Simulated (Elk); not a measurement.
The coordinates of a crystal:

```yaml
crystal:
  lattice:
    - [3.65888, 0.00000, 0.00000]
    - [-1.82944, 3.16868, 0.00000]
    - [0.00000, 0.00000, 5.61498]
  atoms:
    - { symbol: Er, position: [0.33333, 0.66667, 0.25000] }
    - { symbol: Er, position: [0.66667, 0.33333, 0.75000] }
```

What crystal do these data define?

Answer. The element is erbium. The atoms follow space group P6_3/mmc (No. 194); the Bravais lattice is primitive hexagonal. Type of structure: hexagonal close-packed (Mg type). The cell holds two atoms. Er bonds to twelve Er in an anticuboctahedral arrangement at 3.51 to 3.66 Å. The bonds build a three-dimensional framework.

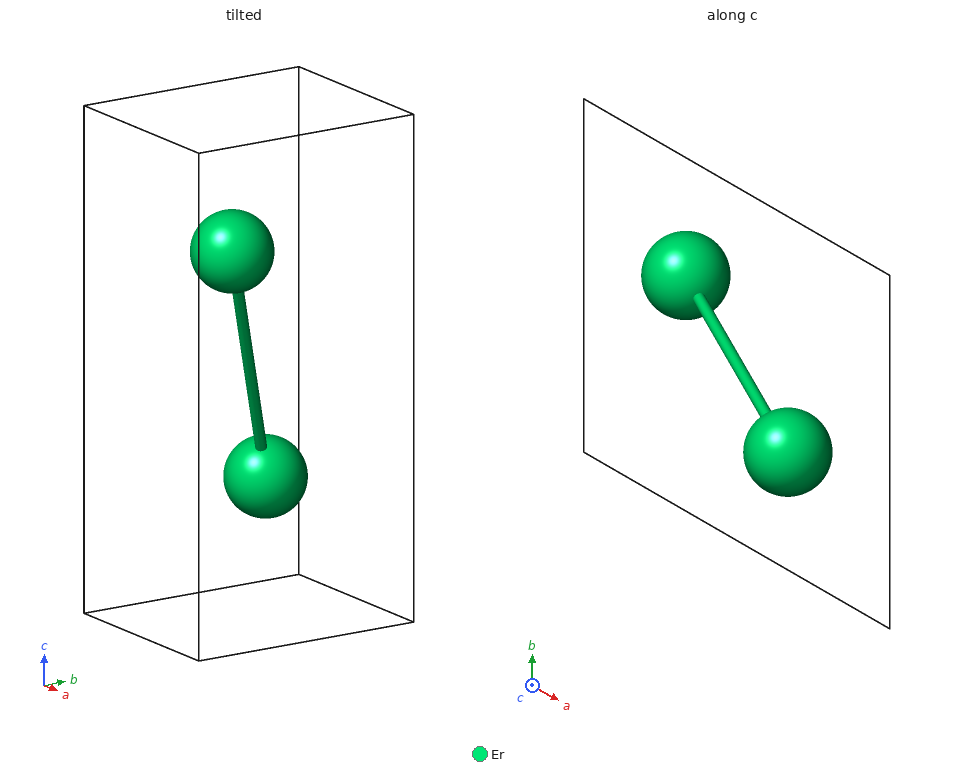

Figure: ball-and-stick view slightly off an axis and along the c axis. The lines enclose the conventional unit cell; boundary atoms appear with their images.

The starting point was a structure listed in the Materials Project. The cell was then strained or its atoms displaced on purpose. It was run through Elk as a DFT input.

Cost: the Elk run behind this (2 atoms in its input) took 10 min of wall time on one thread (processor not recorded).
